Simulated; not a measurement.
System: KIO₃, space group R3m (No. 160).

Structure:
```yaml
crystal:
  lattice:
    - [3.16980, 1.83008, 2.64140]
    - [-3.16980, 1.83008, 2.64140]
    - [0.00000, -3.66017, 2.64140]
  atoms:
    - { symbol: K, position: [0.00930, 0.00930, 0.00930] }
    - { symbol: I, position: [0.50000, 0.50000, 0.50000] }
    - { symbol: O, position: [0.54420, 0.10720, 0.54420] }
    - { symbol: O, position: [0.54420, 0.54420, 0.10720] }
    - { symbol: O, position: [0.10720, 0.54420, 0.54420] }
```

Calculation: deformation of a crystal at fixed volume, lengths along the axis scaled against those across it, fractional coordinates fixed, by plane-wave density functional theory with PAW datasets, free energies less that of the undisturbed cell, pressure positive in compression; scalar-relativistic. Level: LDA, no spin polarisation.

wave cutoff 420 eV; k mesh 6×6×6; occupations Gaussian; smearing width 0.05 eV; k shift (0, 0, 0) (mesh steps); start as given; path axial; axis direction (0, 0, 1) (Cartesian unit vector).

Describe the result: the energy change and pressure against relative axial ratio. The relative axial ratio takes the values 0.80, 0.85, 0.92, 0.96, 1.00, 1.05, 1.10, 1.20, 1.30.

The energy change is 98 meV/atom at relative axial ratio 0.80 and 138 meV/atom at 1.30; the lowest computed point is at relative axial ratio 1.00 (0 meV/atom), and no other minimum shows. The pressure rises from −5.5 GPa at relative axial ratio 0.80 to 5.4 GPa at 1.30, and changes sign near 1.00.

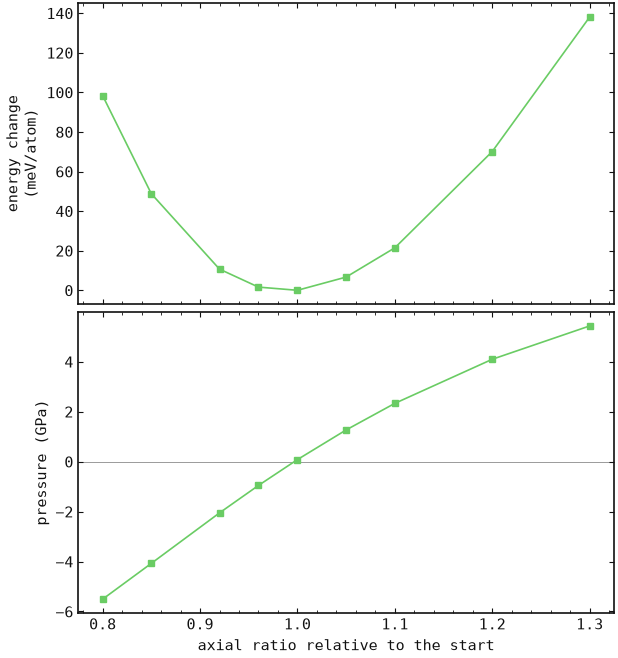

Note: reference crystal is not relaxed; the atomic fractions, and in a volume scan the shape, are frozen while scaling, which makes layered, chain and framework solids too stiff.

Run times: 9 of the runs behind this (LDA single point; inputs of 5 atoms) took 5.8 to 6.3 s of wall time each (median 6.1 s), on one thread (processor not recorded). Launch command: `dft run input.yaml --threads 1 --pin off --max-ram 1228MiB --backend cpu --events-out ev --progress --plain --runs-dir out`. The program was a development build.
